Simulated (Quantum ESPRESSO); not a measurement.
## Energy of GaAs along an even scaling of the cell

System: GaAs (2 atoms in the cell).
Method: Kohn-Sham DFT of a periodic cell, LDA, GBRV 1.5 LDA, no spin polarisation (Quantum ESPRESSO 7.5).

The 7 runs differ only in the geometry, by an even scaling of the cell at fixed fractional positions. The structure derives from a Materials Project entry.

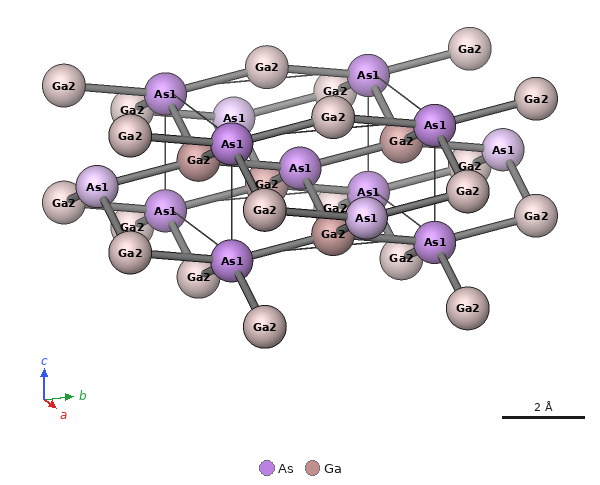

Figure 1. The structure of run 4 (ball-and-stick view of the cell 2 times as large as that of the calculation, set on its symmetry axes, seen slightly off an axis; neighbours outside the cell are drawn fainter; atoms are numbered from 1 in the order of the input).

### Input of run 4
```
&CONTROL
  calculation = 'scf'
  prefix = 'pwscf'
  outdir = './tmp'
  pseudo_dir = './pseudo'
  tprnfor = .true.
  tstress = .true.
  disk_io = 'nowf'
/
&SYSTEM
  ibrav = 0
  nat = 2
  ntyp = 2
  ecutwfc = 56
  ecutrho = 448
  nbnd = 19
  occupations = 'smearing'
  smearing = 'fd'
  degauss = 0.00367493
/
&ELECTRONS
  conv_thr = 4d-10
  electron_maxstep = 120
  mixing_beta = 0.5
/
ATOMIC_SPECIES
As    74.9216 as_lda_v1.uspp.F.UPF
Ga    69.7230 ga_lda_v1.4.uspp.F.UPF
CELL_PARAMETERS angstrom
  -2.4780500000    2.6317040000    1.4848330000
   2.4780500000   -2.6317040000    1.4848330000
   2.4780500000    2.6317040000   -1.4848330000
ATOMIC_POSITIONS crystal
As     0.9524160000    0.9524160000    0.0000000000
Ga     0.6020630000    0.1020630000    0.5000000000
K_POINTS automatic
10 10 10 0 0 0
```

Command:
```bash
OMP_NUM_THREADS=1 mpirun -n 2 pw.x -nk 2 -in pw.in > pw.out
```

Lattice vectors (Å) and fractional positions of run 4:
```
  -2.478050    2.631704    1.484833
   2.478050   -2.631704    1.484833
   2.478050    2.631704   -1.484833
As  0.952416  0.952416 -0.000000
Ga  0.602063  0.102063  0.500000
```

Run 5 differs from it as follows:
```diff
-  -2.4780500000    2.6317040000    1.4848330000
-   2.4780500000   -2.6317040000    1.4848330000
-   2.4780500000    2.6317040000   -1.4848330000
+  -2.4944614054    2.6491330112    1.4946666177
+   2.4944614054   -2.6491330112    1.4946666177
+   2.4944614054    2.6491330112   -1.4946666177
```

### Results, with one run withheld

```csv
run,volume per atom (Å³),"free energy per atom, from the lowest run given (meV)",pressure (GPa)
1,18.205,0.00,−1.37
2,18.592,4.94,−2.87
3,18.979,13.31,−4.20
4,19.367,24.71,−5.39
5,19.754,?,?
6,20.141,55.28,−7.35
7,20.529,73.85,−8.17
```

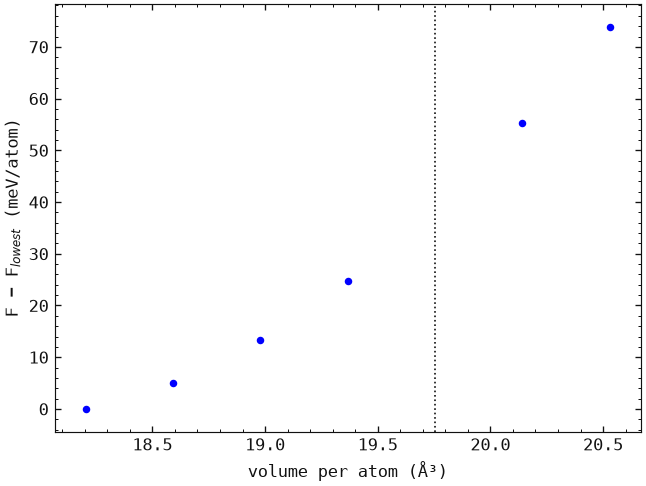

Figure 2. Free energy per atom of the runs given; the dotted line marks run 5.

Fit the runs given and predict run 5.

A cubic polynomial in V^(−2/3) (the Birch–Murnaghan form), fitted to the 6 runs given, misses them by at most 0.02 meV per atom. With x = V^(−2/3) − 0.13911 Å⁻², it reads F = 21.719 − 6521.3 x + 4.5624e+05 x² + 1.1601e+06 x³ (meV per atom). At run 5 it gives 38.81 meV per atom, and the run itself gives 38.79. The slope of the fit gives a pressure −dF/dV of −6.34 GPa there, and the run prints −6.43 GPa. The two needn't agree exactly: the fit is approximate, and the printed stress is taken on a finite basis. The fit has no minimum inside this range.

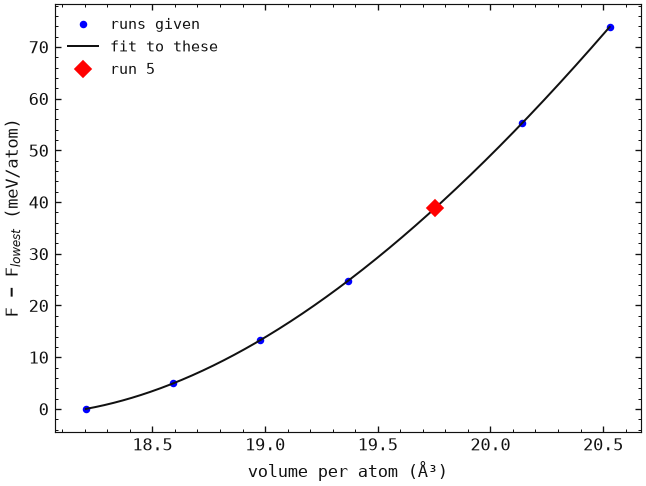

Figure 3. The fit and the withheld run.

### Some lines of the output (run 5)
```
[...]
     total energy              =    -454.49214586 Ry
     total energy              =    -454.77652491 Ry
     total energy              =    -454.76568433 Ry
     total energy              =    -454.77656703 Ry
     total energy              =    -454.77684557 Ry
     total energy              =    -454.77685666 Ry
     total energy              =    -454.77686042 Ry
     total energy              =    -454.77686108 Ry
     total energy              =    -454.77686114 Ry
     the Fermi energy is     8.8746 ev
!    total energy              =    -454.77686114 Ry
     The total energy is F=E-TS. E is the sum of the following terms:
     Computing stress (Cartesian axis) and pressure
          total   stress  (Ry/bohr**3)                   (kbar)     P=      -64.27
```

Cost: 7 timed runs behind this (LDA single point; inputs of 2 atoms) took 73 to 76 s of wall time each (median 74 s), on 2 MPI ranks of Arm Neoverse V1. The hosts were shared, so the times are rough.
